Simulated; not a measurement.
## Geometry relaxation of Ti

System: Ti (I4/mmm, 2 atoms in the cell).
Method: DFT r2SCAN, scalar-relativistic, plane waves, PAW, no spin polarisation.

The structure derives from an entry of the Crystallography Open Database. It belongs to a series of runs on one base structure; here: uniaxial strain along c, a, b and atoms relaxed: +1.0 %. Figures and captions count atoms from 1; the log counts them from 0 in places.

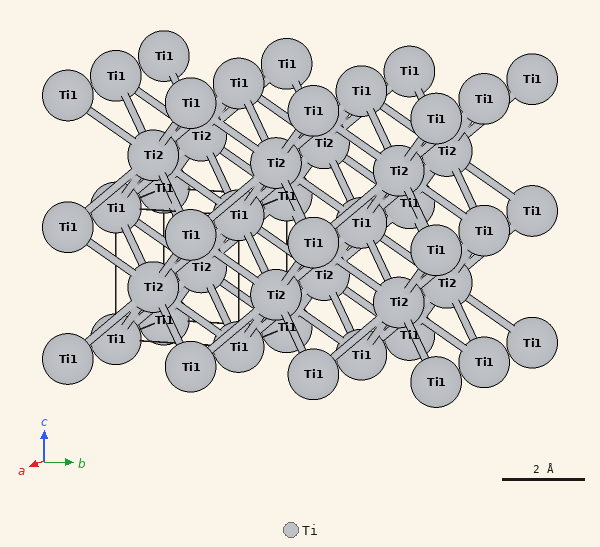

Fig. 1: The input geometry (ball-and-stick view of the cell of the calculation, repeated 2 × 3 × 2, seen slightly off an axis; atoms are numbered from 1 in the order of the input). An atom can appear more than once, as a periodic image. Near neighbours in the periodic cell (some may lie outside the picture): Ti has 8 Ti at 2.82 Å.

Results in brief

- outcome: converged
- space group (tolerance 0.01 Å): I4/mmm (139)
- electrons treated: 24
- free energy: −5008.4785 eV
- Fermi energy: 13.313 eV
- gap on the k-point mesh: none (metallic)
- pressure: 0.17 GPa
- final volume: 34.34 Å³
- largest force (length of the vector) at the end: under 0.001 eV/Å
- final cell: a = 3.234 Å, b = 3.234 Å, c = 3.284 Å, α = 90.00°, β = 90.00°, γ = 90.00°
- hardware: 1 thread of AMD EPYC (Zen 3), 189 GiB of memory available, shared host
- wall time: 3.4 min
- peak memory: 0.62 GiB

The input
```yaml
crystal:
  lattice:
    - [3.2436602717, 0.0, 0.0]
    - [0.0, 3.2436602717, 0.0]
    - [0.0, 0.0, 3.2843076436]
  atoms:
    - { symbol: Ti, position: [0.0, 0.0, 0.0] }
    - { symbol: Ti, position: [0.5, 0.5, 0.5] }
basis:
  ecutwfc: 500
kpoints:
  mp_grid: { grid: [16, 16, 16] }
hamiltonian:
  xc: r2scan
scf:
  occupations: { method: gaussian, width: 0.1 }
output:
  forces: true
  stress: true
  eigenvalues: true
  write_density: true
  write_potential: true
  elf: true
  volumetric_format: npy
relax:
  adjacent_minimum: "off"
  f_tol: 0.008
  max_steps: 40
  cell: { stress_tol: 0.015, fix: [c, angles] }
```

Launched with:
```bash
dft run input.yaml --threads 1 --pin off --max-ram 2560MiB --backend cpu --events-out ev --progress --plain --runs-dir out
```

The program's output
```
Engine: dft, x86_64-unknown-linux-gnu
Pseudopotentials: kind: paw
Pseudopotential: Ti, paw, valence charge 12, recommended cutoff 500 eV (meta_gga), Ti.paw
Functional definition: r2SCAN
  parameter k0 = 0.174
  parameter k1 = 0.065
  parameter a1 = 4.9479
  exchange = r2scan_x(k0 = k0, k1 = k1, a1 = a1)
  correlation = r2scan_c
Crystal: 2 atoms, lattice volume = 34.555 Å³
Basis set: ecut = 500 eV, 879 PW (Γ), exchange–correlation on 96×96×96 points (64 copies of the dense FFT grid, shifted against one another)
Bands: 16, of which v1, the nominal top of the filled ones, is band 12 counted from 1 (11 counted from 0)
Symmetry: 32 space group operations
Space group: I4/mmm (ITA 139), of the structure as read, at distance tolerance 3.3e-5 Å
k-points: 405 of 4096
Non-local potential: Ti, projectors of the file, l = 0: 3, l = 1: 2, l = 2: 3, l = 3: 1
PAW form: soft (Blöchl's): semilocal exchange-correlation on the pseudo side does not see the compensation charge
PAW frozen core: Ti, regenerated for the run's functional (the file was generated under x = pbe(κ = 0.804, μ = 0.2195149727645171), c = pbe(β = 0.06672455060314922))
PAW one-centre angular grid: Ti, 590 points (default); XC on 160 Gauss nodes
Initial density: superposition of atomic densities (neutral atoms: chi_scale 0, normalization atom), corrected by the library's trained network
Initial wavefunctions: pseudopotential atomic-orbital guess
Functional: x = r2scan, c = r2scan; τ floored in thin density (d = 2e-4 eV/Å³)
SCF iter   1: F=—  HF=-5008.435280 eV  |F-HF|=—  |Δ(HF+E_count)|=         —  Δρ=1.46e-2  dr2=6.34e-2  dr2_τ=1.36e-2  ethr=1.77e-3  ⟨swp⟩=3.5  Hψ=27898  notcnv=0
preconditioner: auto → none  [metal: Δε(μ)=0.002 eV  Ē_g=3.190 eV  σ=0.100 eV  W_gap=0.01  n_scr=6 (ndim 8)  ℏωp=17.9 eV  f_vac=0.000  D(μ)=4.37/eV (n_scr^D=80)  sad-step TF]
SCF iter   2: F=—  HF=-5008.477133 eV  |F-HF|=—  |Δ(HF+E_count)|=   4.19e-2  Δρ=4.75e-3  dr2=6.70e-3  dr2_τ=6.31e-4  ethr=2.64e-4  ⟨swp⟩=2.3  Hψ=14692  notcnv=0  defer=82
SCF iter   3: F=—  HF=-5008.477551 eV  |F-HF|=—  |Δ(HF+E_count)|=   4.18e-4  Δρ=1.35e-3  dr2=2.58e-4  dr2_τ=8.67e-5  ethr=2.79e-5  ⟨swp⟩=3.0  Hψ=12020  notcnv=0  defer=82
SCF iter   4: F=—  HF=-5008.477965 eV  |F-HF|=—  |Δ(HF+E_count)|=   4.14e-4  Δρ=4.54e-4  dr2=3.44e-5  dr2_τ=3.44e-6  ethr=1.08e-6  ⟨swp⟩=2.0  Hψ=10394  notcnv=0  defer=82
SCF iter   5: F=—  HF=-5008.478010 eV  |F-HF|=—  |Δ(HF+E_count)|=   4.54e-5  Δρ=4.94e-5  dr2=5.47e-7  dr2_τ=1.65e-8  ethr=1.43e-7  ⟨swp⟩=2.5  Hψ=11036  notcnv=0  defer=82
SCF iter   6: F=-5008.478011 eV  HF=-5008.478011 eV  |F-HF|=8.70e-9  |Δ(HF+E_count)|=   2.62e-7  Δρ=1.01e-5  dr2=2.97e-8  dr2_τ=5.68e-10  ethr=4.17e-10  ⟨swp⟩=8.4  Hψ=39896  notcnv=0
SCF 1 converged in 6 iterations: F = -5008.478011 eV  dr2 = 2.97e-8
  greatest PAW one-centre occupation: 1.000 electrons in one spin orbital (limit 2), on the Ti atom at site 1 (counted from 0), in its partial waves of l = 1
relax step   1: F+E_penalty+E_count = -5008.47801073 eV  Δ(F+E_penalty+E_count) = +0.000e0 eV  max|allowed force component| = 2.835e-30 eV/Å  Δτ_max = 0.0000 Å  P = -0.517 GPa  Ω = 34.555 Å³  fix = [c, alpha, beta, gamma]  reactions: c -0.218 GPa  (6 SCF iters, dr2 threshold 1.00e-7 eV, accepted)
Crystal: 2 atoms, lattice volume = 34.207 Å³
Basis set: ecut = 500 eV, 863 PW (Γ), exchange–correlation on 96×96×96 points (64 copies of the dense FFT grid, shifted against one another)
Initial density: handed on by an earlier stage of this run
Initial wavefunctions: those handed on with the density
iter 1 solved again at ethr=4.80e-8 eV; its pass at ethr=3.10e-3 eV (dr2=1.15e-5 eV) is discarded
SCF iter   1: F=—  HF=-5008.474785 eV  |F-HF|=—  |Δ(HF+E_count)|=         —  Δρ=3.94e-4  dr2=2.37e-5  dr2_τ=1.83e-3  ethr=4.80e-8  ⟨swp⟩=3.2  Hψ=44303  notcnv=0
eigensolver tolerance schedule calibrated: the retry pair's looser diagonalisation under-reported the residual by θ = 0.51 (0.11/decade); ethr = c·dr2/N_el runs at the constant in force after the calibration composes with the one it found (an armed cap, an earlier calibration), c = 8.8e-2
preconditioner: auto → none  [metal: Δε(μ)=0.003 eV  Ē_g=3.136 eV  σ=0.100 eV  W_gap=0.02  n_scr=6 (ndim 8)  ℏωp=18.0 eV  f_vac=0.000  D(μ)=4.33/eV (n_scr^D=80)]
SCF iter   2: F=—  HF=-5008.478459 eV  |F-HF|=—  |Δ(HF+E_count)|=   3.67e-3  Δρ=3.13e-4  dr2=1.45e-5  dr2_τ=1.21e-6  ethr=4.80e-8  ⟨swp⟩=3.5  Hψ=14296  notcnv=0
SCF iter   3: F=—  HF=-5008.478468 eV  |F-HF|=—  |Δ(HF+E_count)|=   8.80e-6  Δρ=1.75e-4  dr2=4.23e-6  dr2_τ=1.81e-7  ethr=4.80e-8  ⟨swp⟩=2.8  Hψ=10891  notcnv=0
SCF iter   4: F=—  HF=-5008.478474 eV  |F-HF|=—  |Δ(HF+E_count)|=   5.74e-6  Δρ=4.72e-5  dr2=7.53e-7  dr2_τ=5.22e-8  ethr=1.55e-8  ⟨swp⟩=2.0  Hψ=11095  notcnv=0
SCF iter   5: F=-5008.478474 eV  HF=-5008.478474 eV  |F-HF|=3.35e-9  |Δ(HF+E_count)|=   1.47e-8  Δρ=1.55e-5  dr2=4.58e-8  dr2_τ=2.00e-9  ethr=7.33e-10  ⟨swp⟩=4.6  Hψ=35591  notcnv=0
SCF 2 converged in 5 iterations: F = -5008.478474 eV  dr2 = 4.58e-8
relax step   2: F+E_penalty+E_count = -5008.47847393 eV  Δ(F+E_penalty+E_count) = -4.632e-4 eV  max|allowed force component| = 1.499e-29 eV/Å  Δτ_max = 0.0000 Å  P = +0.618 GPa  Ω = 34.207 Å³  energy of the carried Pulay correction = +1.852e-4 eV  fix = [c, alpha, beta, gamma]  reactions: c +1.014 GPa  (5 SCF iters, dr2 threshold 2.00e-7 eV, accepted)
Crystal: 2 atoms, lattice volume = 34.341 Å³
iter 1 solved again at ethr=7.08e-9 eV; its pass at ethr=3.10e-3 eV (dr2=1.70e-6 eV) is discarded
SCF iter   1: F=—  HF=-5008.478037 eV  |F-HF|=—  |Δ(HF+E_count)|=         —  Δρ=1.47e-4  dr2=3.39e-6  dr2_τ=2.75e-4  ethr=7.08e-9  ⟨swp⟩=3.4  Hψ=44877  notcnv=0
preconditioner: auto → none  [metal: Δε(μ)=0.004 eV  Ē_g=3.122 eV  σ=0.100 eV  W_gap=0.02  n_scr=6 (ndim 8)  ℏωp=17.9 eV  f_vac=0.000  D(μ)=4.36/eV (n_scr^D=80)]
SCF iter   2: F=—  HF=-5008.478574 eV  |F-HF|=—  |Δ(HF+E_count)|=   5.37e-4  Δρ=1.27e-4  dr2=2.50e-6  dr2_τ=1.76e-7  ethr=7.08e-9  ⟨swp⟩=3.5  Hψ=14248  notcnv=0
SCF iter   3: F=—  HF=-5008.478575 eV  |F-HF|=—  |Δ(HF+E_count)|=   1.19e-6  Δρ=6.93e-5  dr2=6.95e-7  dr2_τ=3.05e-8  ethr=7.08e-9  ⟨swp⟩=3.0  Hψ=11439  notcnv=0
SCF iter   4: F=-5008.478576 eV  HF=-5008.478576 eV  |F-HF|=2.49e-8  |Δ(HF+E_count)|=   8.97e-7  Δρ=2.07e-5  dr2=1.36e-7  dr2_τ=8.90e-9  ethr=8.33e-10  ⟨swp⟩=5.0  Hψ=35511  notcnv=0
SCF 3 converged in 4 iterations: F = -5008.478576 eV  dr2 = 1.36e-7
relax step   3: F+E_penalty+E_count = -5008.47857602 eV  Δ(F+E_penalty+E_count) = -1.021e-4 eV  max|allowed force component| = 2.061e-29 eV/Å  Δτ_max = 0.0000 Å  P = +0.177 GPa  Ω = 34.341 Å³  energy of the carried Pulay correction = +1.135e-4 eV  fix = [c, alpha, beta, gamma]  reactions: c +0.535 GPa  (4 SCF iters, dr2 threshold 2.00e-7 eV, accepted)
Initial wavefunctions: pseudopotential atomic-orbital guess (no wavefunctions were taken with the density)
iter 1 solved again at ethr=7.43e-10 eV; its pass at ethr=3.10e-3 eV (dr2=1.78e-7 eV) is discarded
SCF iter   1: F=—  HF=-5008.478466 eV  |F-HF|=—  |Δ(HF+E_count)|=         —  Δρ=2.53e-5  dr2=1.50e-7  dr2_τ=1.41e-7  ethr=7.43e-10  ⟨swp⟩=3.0  Hψ=44714  notcnv=0
preconditioner: auto → none  [metal: Δε(μ)=0.004 eV  Ē_g=3.123 eV  σ=0.100 eV  W_gap=0.02  n_scr=6 (ndim 8)  ℏωp=17.9 eV  f_vac=0.000  D(μ)=4.36/eV (n_scr^D=80)]
SCF iter   2: F=—  HF=-5008.478466 eV  |F-HF|=—  |Δ(HF+E_count)|=   2.06e-8  Δρ=1.09e-5  dr2=1.65e-8  dr2_τ=2.72e-9  ethr=6.27e-10  ⟨swp⟩=2.6  Hψ=10019  notcnv=0
SCF iter   3: F=—  HF=-5008.478466 eV  |F-HF|=—  |Δ(HF+E_count)|=   6.42e-9  Δρ=3.97e-6  dr2=4.28e-9  dr2_τ=7.52e-10  ethr=6.86e-11  ⟨swp⟩=2.2  Hψ=10947  notcnv=0
SCF iter   4: F=—  HF=-5008.478466 eV  |F-HF|=—  |Δ(HF+E_count)|=   1.03e-9  Δρ=8.03e-7  dr2=6.44e-11  dr2_τ=2.78e-11  ethr=1.78e-11  ⟨swp⟩=2.5  Hψ=9937  notcnv=0
SCF iter   5: F=-5008.478466 eV  HF=-5008.478466 eV  |F-HF|=3.64e-12  |Δ(HF+E_count)|=  1.56e-10  Δρ=1.15e-7  dr2=1.61e-12  dr2_τ=6.55e-13  ethr=1.00e-12  ⟨swp⟩=3.3  Hψ=26405  notcnv=0
SCF 4 converged in 5 iterations: F = -5008.478466 eV  dr2 = 1.61e-12
relax step   4: F+E_penalty+E_count = -5008.47846555 eV  Δ(F+E_penalty+E_count) = +1.105e-4 eV  max|allowed force component| = 2.120e-29 eV/Å  Δτ_max = 0.0000 Å  P = +0.172 GPa  Ω = 34.341 Å³  fix = [c, alpha, beta, gamma]  reactions: c +0.532 GPa  stress off target by 8.24e-3 GPa on what of the cell is left free  SCF on the basis re-selected at this cell (its energy is not comparable with the rows above)  (5 SCF iters)
```

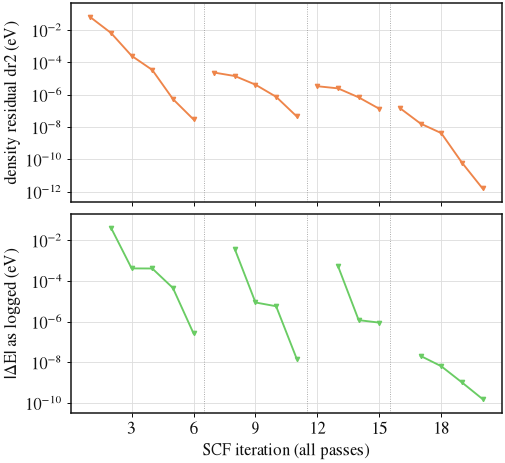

Fig. 2: Convergence of the self-consistent field: density residual dr2 and size of the energy change against the SCF iteration. The dotted lines part the SCF passes of the relaxation: geometry steps, rejected trials and re-solves on a re-selected basis. The passes take 6, 5, 4 and 5 iterations.

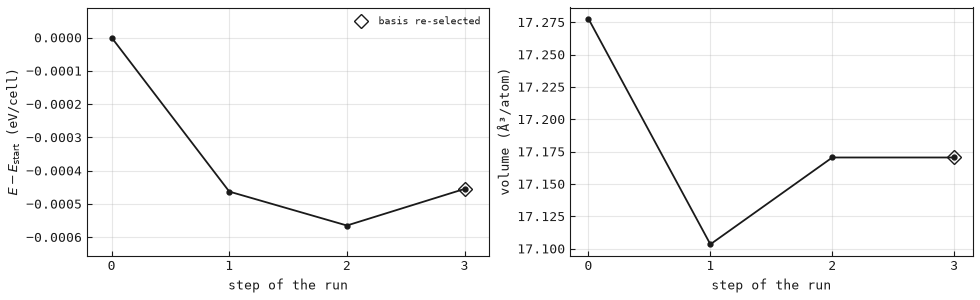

Fig. 3: Progress of the relaxation, step by step (the first geometry is step 0 here and step 1 in the log). No atom moves by more than 0.005 Å relative to the cell. After 2 geometry steps the energy has fallen by 0.6 meV per cell of the calculation. All forces vanish by symmetry, so only the cell relaxes. Pressure: −0.52 GPa at the start and 0.17 GPa at the end. A last SCF at the same geometry on a re-selected plane-wave basis shifts the energy by +0.1 meV per cell of the calculation.

```
basis re-selected at this cell: Δ(F+E_penalty+E_count) = +1.105e-4 eV, ΔP = -0.005 GPa vs the last step (what re-selecting the basis moved, of the pressure what is left beyond the Pulay correction that the steps carried, after the strain that the cell walked since its last selection, with what the two solves' SCF thresholds leave and, on support functions, any second-order correction that the steps lacked; it is no measure of the basis error at this ecutwfc). This SCF's stress stands 8.24e-3 GPa from its target on what of the cell is left free (relax.cell.stress_tol is 1.50e-2 GPa) and its largest allowed force component is 2.12e-29 eV/Å (relax.f_tol is 8.00e-3 eV/Å): within both
SCF converged after 5 iterations
Free energy (F): -5008.478466 eV
Harris-Foulkes:  -5008.478466 eV  (|F-HF|=3.64e-12)
Internal energy: -5008.456671 eV  (E = F + TS)
E sigma→0 (E₀):  -5008.467568 eV
Entropy (-TS):   -0.021795 eV (-10.897 meV/atom)
Fermi energy:    13.313058 eV
--- Per-component energies (eV) ---
  E_band       = -335.730667
  E_kinetic    = 545.664565
  E_local      = -1606.872725  (includes V_loc(G=0)·N_el)
  E_nonlocal   = 15.185595
  E_hartree    = 659.118083
  E_xc         = -185.670035
  E_vxc        = -265.459620  (∫ρ·V_xc dr)
  E_paw        = -2113.787572  (= ΣΔE_a)
  E_vpaw       = -360.787773  (= ΣTr[D̂ρ^β])
  E_aug_tail   = 0.000183  (compensation charges beyond the density's cutoff)
  E_vtau       = 18.302960  (kinetic-family band-sum trace: ∫τ·v_τ [+ j·A + Jᵃ·Aᵃ] dr)
  E_ewald      = -2321.587850
  E_core_change = -0.506914  (= ΣΔE_core)
  E_smearing   = -0.021795  (= −TS)
  E_closure    = -0.000000  (closes the sum)
  Σ components = -5008.478466   (vs F -5008.478466, Δ=0.00e0)
--- Forces (eV/Å), atoms counted from 1 ---
  atom   1  Ti    -0.00000000    -0.00000000     0.00000000
  atom   2  Ti     0.00000000     0.00000000    -0.00000000
  max |Σ_I F_I| component: 2.39e-29 eV/Å
--- Stress (GPa, compression-positive) ---
       -0.008241       0.000000       0.000000
        0.000000      -0.008241       0.000000
        0.000000       0.000000       0.531881
  P = ⅓ Tr σ = 0.1718 GPa (1.718 kbar)
--- Band table (eV; the first three rows and the last of 405) ---
  k-point 0: bands = ["-45.5949", "-45.3537", "-20.8757", "-20.8542", "-20.8542", "-20.3749", "-20.3749", "-20.3738", "6.9227", "10.9881", "11.0274", "14.4212", "14.4212", "14.5449", "16.1916", "16.3350"]
  k-point 1: bands = ["-45.5922", "-45.3557", "-20.8756", "-20.8493", "-20.8493", "-20.3837", "-20.3792", "-20.3792", "6.9923", "11.0203", "11.0667", "14.4154", "14.4154", "14.5697", "16.1283", "16.3547"]
  k-point 2: bands = ["-45.5844", "-45.3615", "-20.8749", "-20.8350", "-20.8350", "-20.4122", "-20.3921", "-20.3921", "7.1981", "11.1080", "11.1840", "14.4014", "14.4014", "14.6434", "15.9425", "16.4111"]
  k-point 404: bands = ["-45.4404", "-45.4404", "-20.7347", "-20.7347", "-20.7347", "-20.7347", "-20.7229", "-20.7229", "12.6018", "12.6018", "12.6590", "12.6590", "12.6590", "12.6590", "16.6683", "16.6683"]
--- Relaxed structure (3 steps of the walk, 3 accepted, 1 SCFs on fresh bases) ---
  F+E_penalty+E_count = -5008.47846555 eV   max|allowed force component| = 2.120e-29 eV/Å   (the final SCF, on the basis selected at the relaxed cell)
  cell:  # Å, volume = 34.3409 Å³
    - [3.2335834136836876, -1.1335382121339365e-128, 2.378737240670272e-113]
    - [-1.1335382121339365e-128, 3.2335834136836876, -1.1993280238501646e-128]
    - [2.4085459780764336e-113, -1.2143571971087995e-128, 3.2843076436]
  atoms:
    - { symbol: Ti, position: [0.0, 0.0, 0.0] }
    - { symbol: Ti, position: [0.49999999999999994, 0.49999999999999994, 0.5] }
```

Trajectory as extended XYZ (Å, eV, eV/Å), 4 frames, from step=1 to step=4
```
2
Lattice="3.2437 0.0000 0.0000 0.0000 3.2437 0.0000 0.0000 0.0000 3.2843" Properties=species:S:1:pos:R:3:forces:R:3 step=1 energy=-5008.47801 pressure_GPa=-0.52
Ti    0.0000    0.0000    0.0000    0.0000   0.0000   0.0000
Ti    1.6218    1.6218    1.6422    0.0000   0.0000   0.0000
2
Lattice="3.2273 0.0000 0.0000 0.0000 3.2273 0.0000 0.0000 0.0000 3.2843" Properties=species:S:1:pos:R:3:forces:R:3 step=2 energy=-5008.47847 pressure_GPa=0.62
Ti    0.0000    0.0000    0.0000    0.0000   0.0000   0.0000
Ti    1.6136    1.6136    1.6422    0.0000   0.0000   0.0000
2
Lattice="3.2336 0.0000 0.0000 0.0000 3.2336 0.0000 0.0000 0.0000 3.2843" Properties=species:S:1:pos:R:3:forces:R:3 step=3 energy=-5008.47858 pressure_GPa=0.18
Ti    0.0000    0.0000    0.0000    0.0000   0.0000   0.0000
Ti    1.6168    1.6168    1.6422    0.0000   0.0000   0.0000
2
Lattice="3.2336 0.0000 0.0000 0.0000 3.2336 0.0000 0.0000 0.0000 3.2843" Properties=species:S:1:pos:R:3:forces:R:3 step=4 energy=-5008.47847 pressure_GPa=0.17
Ti    0.0000    0.0000    0.0000    0.0000   0.0000   0.0000
Ti    1.6168    1.6168    1.6422    0.0000   0.0000   0.0000
```

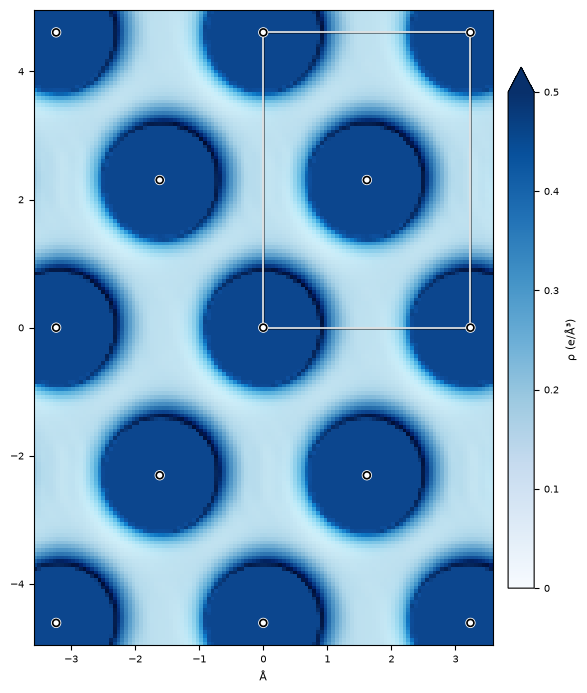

Fig. 4: Valence charge density (pseudo) on the (101̄) plane of the conventional cell. Circles mark the nuclei in the plane (Ti). Ti–Ti (2.82 Å): ρ at the midpoint is about 0.19 e/Å³. Away from the nuclei the density in this plane falls to 0.19 e/Å³ at its lowest. In a PAW calculation such maps are meaningful between the atoms, not at the nuclei.

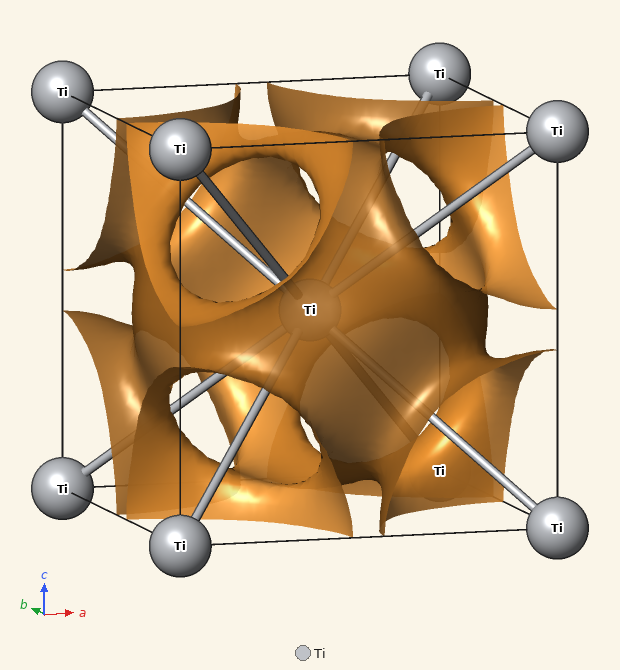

Fig. 5: Isosurface of the electron localisation function at 0.45 (orange), seen slightly off an axis. Core shells and regions of very low density are left out. Sticks mark near contacts. The outline is the cell set on symmetry axes. The ELF exceeds this value in one network that runs through the whole crystal, counted in one cell of 2 atoms.  Values along some short contacts: Ti–Ti (2.82 Å): the ELF is about 0.15 at the midpoint (no shared electron pair).
